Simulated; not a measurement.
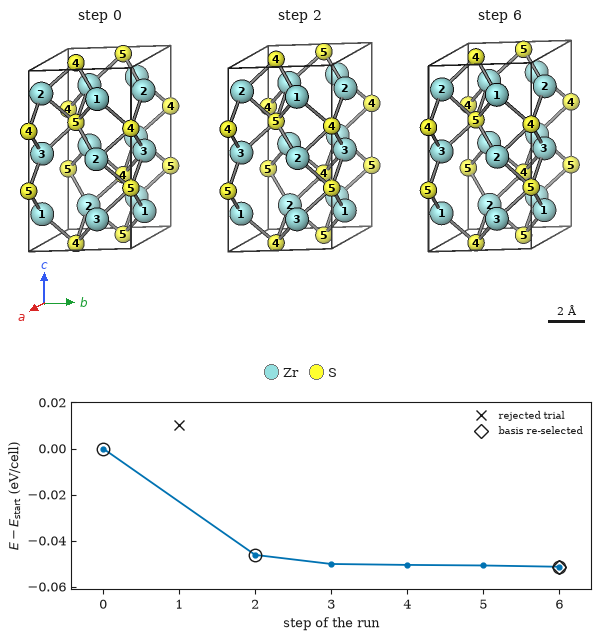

Frames of a relaxation of crystalline Zr$_{3}$S$_{2}$ (set up in R32), marked on the history of the run. The picture is a ball-and-stick view of the conventional cell (3 times the calculation's cell), seen slightly off an axis. Lengths and directions refer to the drawn axes.

The run lets cell and atoms move.

Computed with Kohn-Sham DFT of a periodic cell, PBEsol, DFT+U, built-in PAW.

Input file:
```yaml
crystal:
  lattice:
    - [2.9025379727, 1.6757810799, 3.4877732718]
    - [-2.9025379727, 1.6757810799, 3.4877732718]
    - [0.0, -3.3515621597, 3.4877732718]
  atoms:
    - { symbol: Zr, position: [0.838727, 0.5, 0.161273] }
    - { symbol: Zr, position: [0.5, 0.161273, 0.838727] }
    - { symbol: Zr, position: [0.161273, 0.838727, 0.5] }
    - { symbol: S, position: [0.665023, 0.665023, 0.665023] }
    - { symbol: S, position: [0.334977, 0.334977, 0.334977] }
hamiltonian:
  xc: pbesol
  pseudopotentials: { kind: paw }
  hubbard: { sites: [{ species: Zr, l: d, u_eff: 6.0 }] }
kpoints:
  mp_grid: { grid: [6, 6, 6] }
scf:
  occupations: { method: fermi_dirac, width: 0.05 }
output:
  forces: true
  stress: true
  eigenvalues: true
relax:
  f_tol: 0.01
  max_steps: 40
  cell: { stress_tol: 0.05 }
```

Launched with:
```bash
dft run input.yaml --threads 2 --pin off --max-ram 5632MiB --backend cpu --events-out ev --progress --plain --runs-dir out
```

> What happens along the run?

The largest moves relative to the cell, 0.046 Å, are those of Zr1, Zr2, Zr3, S4 and S5. S4 goes along +c. By element the largest moves are S 0.046 Å, Zr 0.046 Å. Cell: a = b 5.805 → 5.833 Å (+0.5 %), c 10.463 → 10.761 Å (+2.8 %). Volume +3.8 %. Near-neighbour distances that change, for instance: Zr1–Zr2 3.488 → 3.587 Å, Zr1–Zr2 (another image) 3.406 → 3.343 Å, Zr1–Zr2 (another image) 3.325 → 3.380 Å, Zr1–S4 2.617 → 2.654 Å. Among the angles between lasting bonds that change: S4–Zr2–S5 82.6° → 86.7°, Zr1–S5–Zr2 81.2° → 78.1°. The space group stays R32 (No. 155). After 4 accepted moves (6 points after the start) the energy has fallen by 51.3 meV per cell of the calculation. The largest force component goes from 0.19 to 0.00064 eV/Å. The pressure goes from 2.78 to 0.01 GPa. The line search rejected the trial step at point 1 of the run, counted from 0. The SCF was repeated once at an unchanged geometry on a basis and grid sized afresh for the cell, which shifted the energy by 0.6 meV per cell of the calculation at most. At step 1 the optimiser overshot: the energy rose above the start, and later steps came back. Energy changes below include the shifts from bases selected anew. From step 0 to 2: Zr atoms move most (0.06 Å), volume +3.9 %, energy −46.2 meV per cell of the calculation. From step 2 to 6: energy −5.2 meV per cell of the calculation.

| step | E − E(0), meV/atom | largest force component, eV/Å | pressure, GPa | volume, Å³/atom | note |
| --- | --- | --- | --- | --- | --- |
| 0 | 0.00 | 0.1931 | 2.78 | 20.358 |  |
| 1 | 2.06 | 0.3681 | -1.30 | 21.779 | rejected |
| 2 | -9.23 | 0.0549 | -0.19 | 21.156 |  |
| 3 | -10.02 | 0.0513 | 0.20 | 21.096 |  |
| 4 | -10.10 | 0.0424 | -0.04 | 21.152 |  |
| 5 | -10.15 | 0.0006 | 0.00 | 21.139 |  |
| 6 | -10.27 | 0.0006 | 0.01 | 21.139 | same geometry, new basis |

The PBEsol+U cell relaxation behind this (5 atoms in its input) took 32 s of wall time on 2 threads of Intel Xeon Platinum 8488C (Sapphire Rapids), with a peak memory of 0.53 GiB. The host was shared, so the time is rough. The program was a development build.
